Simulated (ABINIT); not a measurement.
Run report: Ti, geometry relaxation (part 3 of 3)

The same run, continued: Ti (P6₃/mmc, 2 atoms in the cell); Kohn-Sham DFT of a periodic cell, PBE, JTH PAW PBE v2.0, no spin polarisation (ABINIT 10.8.3); cutoff 408.17 eV, 10×10×6 k-mesh, fermi-dirac of 0.05 eV. The structure derives from an entry of the Crystallography Open Database.

Geometry of the input (Å; fractional positions):
```
2.9500  0.0000  0.0000
-1.4750  2.5548  0.0000
0.0000  0.0000  4.6800
Ti 0.6667  0.3333  0.7500
Ti 0.3333  0.6667  0.2500
```

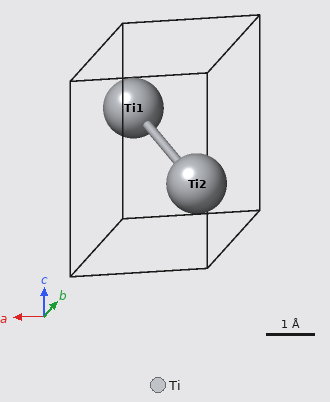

Figure 1. The geometry at step 3 of the log (ball-and-stick view of the cell of the calculation, seen at an oblique angle; atoms are numbered from 1 in the order of the input).

## Output, continued
```
 Cartesian coordinates (xcart) [bohr]
  2.74069948537471E+00  1.58234358567120E+00  6.50668382664287E+00
  1.04179761202140E-16  3.16468717134239E+00  2.16889460888096E+00
 Reduced coordinates (xred)
  6.66666666666666E-01  3.33333333333333E-01  7.50000000000000E-01
  3.33333333333333E-01  6.66666666666666E-01  2.50000000000000E-01
 Cartesian forces (fcart) [Ha/bohr]; max,rms= 2.14915E-29 1.24502E-29 (free atoms)
 -2.14914530289880E-29  1.77258517019829E-30 -0.00000000000000E+00
  2.14914530289880E-29 -1.77258517019829E-30 -0.00000000000000E+00
 Gradient of E wrt nuclear positions in reduced coordinates (gred)
  1.17803228513004E-28 -6.73161305788597E-29 -0.00000000000000E+00
 -1.17803228513004E-28  6.73161305788597E-29 -0.00000000000000E+00
 Scale of Primitive Cell (acell) [bohr]
  5.48139897074942E+00  5.48139897080720E+00  8.67557843552382E+00
 Real space primitive translations (rprimd) [bohr]
  5.48139897074942E+00  0.00000000000000E+00  0.00000000000000E+00
 -2.74069948537471E+00  4.74703075701359E+00  0.00000000000000E+00
  0.00000000000000E+00  0.00000000000000E+00  8.67557843552382E+00
 Unitary Cell Volume (ucvol) [Bohr^3]=  2.25741756567233E+02
 Angles (23,13,12)= [degrees]
  9.00000000000000E+01  9.00000000000000E+01  1.19999999999651E+02
 Lengths [Bohr]
  5.48139897074942E+00  5.48139897080720E+00  8.67557843552382E+00
 Stress tensor in cartesian coordinates (strten) [Ha/bohr^3]
 -1.71730189971794E-04  0.00000000000000E+00  0.00000000000000E+00
  0.00000000000000E+00 -1.71730190642004E-04  0.00000000000000E+00
  0.00000000000000E+00  0.00000000000000E+00 -1.62361283784100E-04
 Total energy (etotal) [Ha]= -1.17299458877438E+02

 Difference of energy with previous step (new-old):
           Absolute (Ha)=-1.21920E-05
           Relative     =-1.03939E-07

--- Iteration: ( 6/60) Internal Cycle: (1/1)
--------------------------------------------------------------------------------

---SELF-CONSISTENT-FIELD CONVERGENCE--------------------------------------------

--- !BeginCycle
iteration_state: {dtset: 1, itime: 6, icycle: 1, }
solver: {iscf: 17, nstep: 100, nline: 4, wfoptalg: 10, }
tolerances: {tolvrs: 1.00E-09, }
...

     iter   Etot(hartree)      deltaE(h)  residm     nres2
 ETOT  1  -117.29948741761    -1.173E+02 6.607E-02 6.789E-03
 ETOT  2  -117.29947089708     1.652E-05 1.267E-03 2.218E-04
 ETOT  3  -117.29947073166     1.654E-07 1.327E-04 1.760E-05
 ETOT  4  -117.29947070811     2.355E-08 2.420E-05 8.380E-07
 ETOT  5  -117.29947071098    -2.875E-09 6.423E-06 1.917E-08
 ETOT  6  -117.29947071106    -7.260E-11 2.586E-06 3.125E-09
 ETOT  7  -117.29947071105     9.052E-12 5.760E-06 1.389E-10

 At SCF step    7       nres2   =  1.39E-10 < tolvrs=  1.00E-09 =>converged.

 Cartesian components of stress tensor (hartree/bohr^3)
  sigma(1 1)= -1.68337854E-04  sigma(3 2)=  0.00000000E+00
  sigma(2 2)= -1.68337855E-04  sigma(3 1)=  0.00000000E+00
  sigma(3 3)= -1.65816002E-04  sigma(2 1)=  0.00000000E+00

--- !ResultsGS
iteration_state: {dtset: 1, itime: 6, icycle: 1, }
comment   : Summary of ground state results
lattice_vectors:
- [  5.4855611,   0.0000000,   0.0000000, ]
- [ -2.7427806,   4.7506353,   0.0000000, ]
- [  0.0000000,   0.0000000,   8.6647080, ]
lattice_lengths: [   5.48556,    5.48556,    8.66471, ]
lattice_angles: [ 90.000,  90.000, 120.000, ] # degrees, (23, 13, 12)
lattice_volume:   2.2580143E+02
convergence: {deltae:  9.052E-12, res2:  1.389E-10, residm:  5.760E-06, diffor: null, }
etotal    :  -1.17299471E+02
entropy   :   0.00000000E+00
fermie    :   2.97257883E-01
cartesian_stress_tensor: # hartree/bohr^3
- [ -1.68337854E-04,   0.00000000E+00,   0.00000000E+00, ]
- [  0.00000000E+00,  -1.68337855E-04,   0.00000000E+00, ]
- [  0.00000000E+00,   0.00000000E+00,  -1.65816002E-04, ]
pressure_GPa:   4.9279E+00
xred      :
- [  6.6667E-01,   3.3333E-01,   7.5000E-01, Ti]
- [  3.3333E-01,   6.6667E-01,   2.5000E-01, Ti]
cartesian_forces: # hartree/bohr
- [  1.22715122E-29,  -7.08496089E-30,  -0.00000000E+00, ]
- [ -1.22715122E-29,   7.08496089E-30,  -0.00000000E+00, ]
force_length_stats: {min:   1.41699218E-29, max:   1.41699218E-29, mean:   1.41699218E-29, }
...

 Integrated electronic density in atomic spheres:
 ------------------------------------------------
 Atom  Sphere_radius  Integrated_density
    1        2.30803         10.20529699
    2        2.30803         10.20529699

---OUTPUT-----------------------------------------------------------------------

 Cartesian coordinates (xcart) [bohr]
  2.74278056722030E+00  1.58354509883497E+00  6.49853097736365E+00
  2.96257843982046E-17  3.16709019766994E+00  2.16617699245455E+00
 Reduced coordinates (xred)
  6.66666666666666E-01  3.33333333333333E-01  7.50000000000000E-01
  3.33333333333333E-01  6.66666666666666E-01  2.50000000000000E-01
 Cartesian forces (fcart) [Ha/bohr]; max,rms= 1.22715E-29 8.18101E-30 (free atoms)
  1.22715122353156E-29 -7.08496089232368E-30 -0.00000000000000E+00
 -1.22715122353156E-29  7.08496089232368E-30 -0.00000000000000E+00
 Gradient of E wrt nuclear positions in reduced coordinates (gred)
 -6.73161305788597E-29  6.73161305788597E-29 -0.00000000000000E+00
  6.73161305788597E-29 -6.73161305788597E-29 -0.00000000000000E+00
 Scale of Primitive Cell (acell) [bohr]
  5.48556113444061E+00  5.48556113449843E+00  8.66470796981820E+00
 Real space primitive translations (rprimd) [bohr]
  5.48556113444061E+00  0.00000000000000E+00  0.00000000000000E+00
 -2.74278056722030E+00  4.75063529650492E+00  0.00000000000000E+00
  0.00000000000000E+00  0.00000000000000E+00  8.66470796981820E+00
 Unitary Cell Volume (ucvol) [Bohr^3]=  2.25801426224199E+02
 Angles (23,13,12)= [degrees]
  9.00000000000000E+01  9.00000000000000E+01  1.19999999999651E+02
 Lengths [Bohr]
  5.48556113444061E+00  5.48556113449843E+00  8.66470796981820E+00
 Stress tensor in cartesian coordinates (strten) [Ha/bohr^3]
 -1.68337854404087E-04  0.00000000000000E+00  0.00000000000000E+00
  0.00000000000000E+00 -1.68337855074040E-04  0.00000000000000E+00
  0.00000000000000E+00  0.00000000000000E+00 -1.65816002302727E-04
 Total energy (etotal) [Ha]= -1.17299470711048E+02

 Difference of energy with previous step (new-old):
           Absolute (Ha)=-1.18336E-05
           Relative     =-1.00884E-07

--- Iteration: ( 7/60) Internal Cycle: (1/1)
--------------------------------------------------------------------------------

---SELF-CONSISTENT-FIELD CONVERGENCE--------------------------------------------

--- !BeginCycle
iteration_state: {dtset: 1, itime: 7, icycle: 1, }
solver: {iscf: 17, nstep: 100, nline: 4, wfoptalg: 10, }
tolerances: {tolvrs: 1.00E-09, }
...

     iter   Etot(hartree)      deltaE(h)  residm     nres2
 ETOT  1  -117.29946256509    -1.173E+02 3.660E-03 1.130E-03
 ETOT  2  -117.29945940972     3.155E-06 5.188E-05 1.004E-04
 ETOT  3  -117.29945914403     2.657E-07 4.147E-06 7.378E-06
 ETOT  4  -117.29945912852     1.551E-08 4.201E-06 1.774E-07
 ETOT  5  -117.29945912938    -8.621E-10 1.888E-06 6.100E-09
 ETOT  6  -117.29945912941    -2.466E-11 3.723E-06 1.378E-09
 ETOT  7  -117.29945912940     2.345E-12 1.619E-06 8.291E-11

 At SCF step    7       nres2   =  8.29E-11 < tolvrs=  1.00E-09 =>converged.

 Cartesian components of stress tensor (hartree/bohr^3)
  sigma(1 1)= -1.68841883E-04  sigma(3 2)=  0.00000000E+00
  sigma(2 2)= -1.68841884E-04  sigma(3 1)=  0.00000000E+00
  sigma(3 3)= -1.68617043E-04  sigma(2 1)=  0.00000000E+00

--- !ResultsGS
iteration_state: {dtset: 1, itime: 7, icycle: 1, }
comment   : Summary of ground state results
lattice_vectors:
- [  5.4862267,   0.0000000,   0.0000000, ]
- [ -2.7431134,   4.7512117,   0.0000000, ]
- [  0.0000000,   0.0000000,   8.6599311, ]
lattice_lengths: [   5.48623,    5.48623,    8.65993, ]
lattice_angles: [ 90.000,  90.000, 120.000, ] # degrees, (23, 13, 12)
lattice_volume:   2.2573171E+02
convergence: {deltae:  2.345E-12, res2:  8.291E-11, residm:  1.619E-06, diffor: null, }
etotal    :  -1.17299459E+02
entropy   :   0.00000000E+00
fermie    :   2.97382901E-01
cartesian_stress_tensor: # hartree/bohr^3
- [ -1.68841883E-04,   0.00000000E+00,   0.00000000E+00, ]
- [  0.00000000E+00,  -1.68841884E-04,   0.00000000E+00, ]
- [  0.00000000E+00,   0.00000000E+00,  -1.68617043E-04, ]
pressure_GPa:   4.9653E+00
xred      :
- [  6.6667E-01,   3.3333E-01,   7.5000E-01, Ti]
- [  3.3333E-01,   6.6667E-01,   2.5000E-01, Ti]
cartesian_forces: # hartree/bohr
- [ -6.13501170E-30,   1.06261520E-29,   1.51822014E-31, ]
- [  6.13501170E-30,  -1.06261520E-29,  -1.51822014E-31, ]
force_length_stats: {min:   1.22709626E-29, max:   1.22709626E-29, mean:   1.22709626E-29, }
...

 Integrated electronic density in atomic spheres:
 ------------------------------------------------
 Atom  Sphere_radius  Integrated_density
    1        2.30803         10.20946375
    2        2.30803         10.20946375

---OUTPUT-----------------------------------------------------------------------

 Cartesian coordinates (xcart) [bohr]
  2.74311337448493E+00  1.58373724519879E+00  6.49494830684480E+00
  1.03554438306027E-16  3.16747449039759E+00  2.16498276894827E+00
 Reduced coordinates (xred)
  6.66666666666666E-01  3.33333333333333E-01  7.50000000000000E-01
  3.33333333333333E-01  6.66666666666666E-01  2.50000000000000E-01
 Cartesian forces (fcart) [Ha/bohr]; max,rms= 1.06262E-29 7.08464E-30 (free atoms)
 -6.13501169920652E-30  1.06261519679058E-29  1.51822013808343E-31
  6.13501169920652E-30 -1.06261519679058E-29 -1.51822013808343E-31
 Gradient of E wrt nuclear positions in reduced coordinates (gred)
  3.36580652894298E-29 -6.73161305788597E-29 -1.31476817536835E-30
 -3.36580652894298E-29  6.73161305788597E-29  1.31476817536835E-30
 Scale of Primitive Cell (acell) [bohr]
  5.48622674896986E+00  5.48622674902769E+00  8.65993107579306E+00
 Real space primitive translations (rprimd) [bohr]
  5.48622674896986E+00  0.00000000000000E+00  0.00000000000000E+00
 -2.74311337448493E+00  4.75121173559639E+00  0.00000000000000E+00
  0.00000000000000E+00  0.00000000000000E+00  8.65993107579306E+00
 Unitary Cell Volume (ucvol) [Bohr^3]=  2.25731711160047E+02
 Angles (23,13,12)= [degrees]
  9.00000000000000E+01  9.00000000000000E+01  1.19999999999651E+02
 Lengths [Bohr]
  5.48622674896986E+00  5.48622674902769E+00  8.65993107579306E+00
 Stress tensor in cartesian coordinates (strten) [Ha/bohr^3]
 -1.68841883067736E-04  0.00000000000000E+00  0.00000000000000E+00
  0.00000000000000E+00 -1.68841883738075E-04  0.00000000000000E+00
  0.00000000000000E+00  0.00000000000000E+00 -1.68617042624178E-04
 Total energy (etotal) [Ha]= -1.17299459129403E+02

 Difference of energy with previous step (new-old):
           Absolute (Ha)= 1.15816E-05
           Relative     = 9.87357E-08

 At Broyd/MD step   7, gradients are converged :
  max grad (force/stress) = 1.3295E-04 < tolmxf= 2.0000E-04 ha/bohr (free atoms)

================================================================================

 ----iterations are completed or convergence reached----

 Mean square residual over all n,k,spin=   36.663E-10; max=  16.190E-07
 reduced coordinates (array xred) for    2 atoms
       0.666666666667      0.333333333333      0.750000000000
       0.333333333333      0.666666666667      0.250000000000
 rms dE/dt=  4.7606E-29; max dE/dt=  6.7316E-29; dE/dt below (all hartree)
    1       0.000000000000     -0.000000000000     -0.000000000000
    2       0.000000000000      0.000000000000      0.000000000000

 cartesian coordinates (angstrom) at end:
    1      1.45159308371587     0.83807765764894     3.43697862764361
    2      0.00000000000000     1.67615531529787     1.14565954254787

 cartesian forces (hartree/bohr) at end:
    1     -0.00000000000000     0.00000000000000     0.00000000000000
    2      0.00000000000000    -0.00000000000000    -0.00000000000000
 frms,max,avg= 7.0846436E-30 1.0626152E-29   0.000E+00  0.000E+00  0.000E+00 h/b

 cartesian forces (eV/Angstrom) at end:
    1     -0.00000000000000     0.00000000000000     0.00000000000000
    2      0.00000000000000    -0.00000000000000    -0.00000000000000
 frms,max,avg= 3.6430702E-28 5.4641870E-28   0.000E+00  0.000E+00  0.000E+00 e/A
 length scales=  5.486226748970  5.486226749028  8.659931075793 bohr
              =  2.903186167432  2.903186167462  4.582638170191 angstroms
 Fermi (or HOMO) energy (hartree) =   0.29738   Average Vxc (hartree)=  -0.41128
 Eigenvalues (hartree) for nkpt=  56  k points:
 kpt#   1, nband= 16, wtk=  0.00167, kpt=  0.0000  0.0000  0.0000 (reduced coord)
  -1.78813   -1.78214   -0.93024   -0.90352   -0.90352   -0.90051   -0.89928   -0.89928
   0.06695    0.19535    0.32679    0.32679    0.33121    0.33221    0.34649    0.34649
      occupation numbers for kpt#   1
   2.00000    2.00000    2.00000    2.00000    2.00000    2.00000    2.00000    2.00000
   2.00000    2.00000    0.00000    0.00000    0.00000    0.00000    0.00000    0.00000
 prteigrs : prtvol=0 or 1, do not print more k-points.

 Fermi (or HOMO) energy (eV) =   8.09220   Average Vxc (eV)= -11.19152
 Eigenvalues (   eV  ) for nkpt=  56  k points:
 kpt#   1, nband= 16, wtk=  0.00167, kpt=  0.0000  0.0000  0.0000 (reduced coord)
 -48.65749  -48.49445  -25.31303  -24.58609  -24.58609  -24.50419  -24.47072  -24.47072
   1.82186    5.31561    8.89228    8.89228    9.01265    9.03990    9.42838    9.42838
 prteigrs : prtvol=0 or 1, do not print more k-points.

--- !EnergyTerms
iteration_state     : {dtset: 1, itime: 7, icycle: 1, }
comment             : Components of total free energy in Hartree
kinetic             :  1.54853496969432E+01
hartree             :  2.24894440128507E+01
xc                  : -6.48263140398920E+00
Ewald energy        : -8.60445267841804E+01
psp_core            :  5.42141603692875E+00
local_psp           : -6.77994783158442E+01
PAW spherical_terms : -3.68335910819138E-01
internal            : -1.17298762668110E+02
'-kT*entropy'       : -6.97005499403619E-04
total_energy        : -1.17299459673610E+02
total_energy_eV     : -3.19188090362347E+03
...

--- !EnergyTermsDC
iteration_state     : {dtset: 1, itime: 7, icycle: 1, }
comment             : '"Double-counting" decomposition of free energy'
band_energy         : -1.62035475095938E+01
Ewald energy        : -8.60445267841804E+01
psp_core            :  5.42141603692875E+00
xc_dc               : -2.17371527066031E+01
PAW spherical_terms :  1.26504883954465E+00
internal            : -1.17298762123904E+02
'-kT*entropy'       : -6.97005499403619E-04
total_energy_dc     : -1.17299459129403E+02
total_energy_dc_eV  : -3.19188088881486E+03
...

--- !EnergyTermsWithPAWCore
iteration_state     : {dtset: 1, itime: 7, icycle: 1, }
comment             : 'Components of total free energy, including PAW core contributions'
Total energy        : -1.70761953558926E+03
Total energy DC     : -1.70761953504506E+03
Total energy (eV)   : -4.64666947441021E+04
Total energy DC (eV): -4.64666947292935E+04
...

 Cartesian components of stress tensor (hartree/bohr^3)
  sigma(1 1)= -1.68841883E-04  sigma(3 2)=  0.00000000E+00
  sigma(2 2)= -1.68841884E-04  sigma(3 1)=  0.00000000E+00
  sigma(3 3)= -1.68617043E-04  sigma(2 1)=  0.00000000E+00

-Cartesian components of stress tensor (GPa)         [Pressure=  4.9653E+00 GPa]
- sigma(1 1)= -4.96749970E+00  sigma(3 2)=  0.00000000E+00
- sigma(2 2)= -4.96749972E+00  sigma(3 1)=  0.00000000E+00
- sigma(3 3)= -4.96088467E+00  sigma(2 1)=  0.00000000E+00

== END DATASET(S) ==============================================================
================================================================================

 -outvars: echo values of variables after computation  --------
            acell      5.4862267490E+00  5.4862267490E+00  8.6599310758E+00 Bohr
           etotal     -1.1729945913E+02
            fcart     -6.1350116992E-30  1.0626151968E-29  1.5182201381E-31
                       6.1350116992E-30 -1.0626151968E-29 -1.5182201381E-31
            rprim      1.0000000000E+00  0.0000000000E+00  0.0000000000E+00
                      -4.9999999999E-01  8.6602540379E-01  0.0000000000E+00
                       0.0000000000E+00  0.0000000000E+00  1.0000000000E+00
           strten     -1.6884188307E-04 -1.6884188374E-04 -1.6861704262E-04
                       0.0000000000E+00  0.0000000000E+00  0.0000000000E+00
           xangst      1.4515930837E+00  8.3807765765E-01  3.4369786276E+00
                       5.4798648802E-17  1.6761553153E+00  1.1456595425E+00
             xred      6.6666666667E-01  3.3333333333E-01  7.5000000000E-01
                       3.3333333333E-01  6.6666666667E-01  2.5000000000E-01
 Calculation completed.
```

## Trajectory as extended XYZ (Å, eV, eV/Å), 7 frames, from step=0 to step=6
```
2
Lattice="2.9500 0.0000 0.0000 -1.4750 2.5548 0.0000 0.0000 0.0000 4.6800" Properties=species:S:1:pos:R:3:forces:R:3 step=0 energy=-3191.90011
Ti    1.4750    0.8516    3.5100    0.0000   0.0000   0.0000
Ti    0.0000    1.7032    1.1700    0.0000   0.0000   0.0000
2
Lattice="2.9317 0.0000 0.0000 -1.4658 2.5389 0.0000 0.0000 0.0000 4.6490" Properties=species:S:1:pos:R:3:forces:R:3 step=1 energy=-3191.90116
Ti    1.4658    0.8463    3.4867    0.0000   0.0000   0.0000
Ti    0.0000    1.6926    1.1622    0.0000   0.0000   0.0000
2
Lattice="2.8982 0.0000 0.0000 -1.4491 2.5099 0.0000 0.0000 0.0000 4.5905" Properties=species:S:1:pos:R:3:forces:R:3 step=2 energy=-3191.87894
Ti    1.4491    0.8366    3.4429    0.0000   0.0000   0.0000
Ti    0.0000    1.6732    1.1476    0.0000   0.0000   0.0000
2
Lattice="2.8999 0.0000 0.0000 -1.4499 2.5114 0.0000 0.0000 0.0000 4.5919" Properties=species:S:1:pos:R:3:forces:R:3 step=3 energy=-3191.88055
Ti    1.4499    0.8371    3.4439    0.0000   0.0000   0.0000
Ti    0.0000    1.6743    1.1480    0.0000   0.0000   0.0000
2
Lattice="2.9006 0.0000 0.0000 -1.4503 2.5120 0.0000 0.0000 0.0000 4.5909" Properties=species:S:1:pos:R:3:forces:R:3 step=4 energy=-3191.88088
Ti    1.4503    0.8373    3.4432    0.0000   0.0000   0.0000
Ti    0.0000    1.6747    1.1477    0.0000   0.0000   0.0000
2
Lattice="2.9028 0.0000 0.0000 -1.4514 2.5139 0.0000 0.0000 0.0000 4.5852" Properties=species:S:1:pos:R:3:forces:R:3 step=5 energy=-3191.88120
Ti    1.4514    0.8380    3.4389    0.0000   0.0000   0.0000
Ti    0.0000    1.6760    1.1463    0.0000   0.0000   0.0000
2
Lattice="2.9032 0.0000 0.0000 -1.4516 2.5142 0.0000 0.0000 0.0000 4.5826" Properties=species:S:1:pos:R:3:forces:R:3 step=6 energy=-3191.88089
Ti    1.4516    0.8381    3.4370    0.0000   0.0000   0.0000
Ti    0.0000    1.6762    1.1457    0.0000   0.0000   0.0000
```

## Key numbers

```csv
quantity,value
outcome,converged
space group (tolerance 0.01 Å),P6₃/mmc (194)
electrons treated,24
free energy,−3191.8809 eV
Fermi energy,8.092 eV
gap on the k-point mesh,none (metallic)
pressure,4.97 GPa
final volume,33.45 Å³
largest force (length of the vector) at the end,under 0.001 eV/Å
final cell,"a = 2.903 Å, b = 2.903 Å, c = 4.583 Å, α = 90.00°, β = 90.00°, γ = 120.00°"
hardware,"1 thread of Arm Neoverse V2, 24 GiB of memory available, shared host"
```
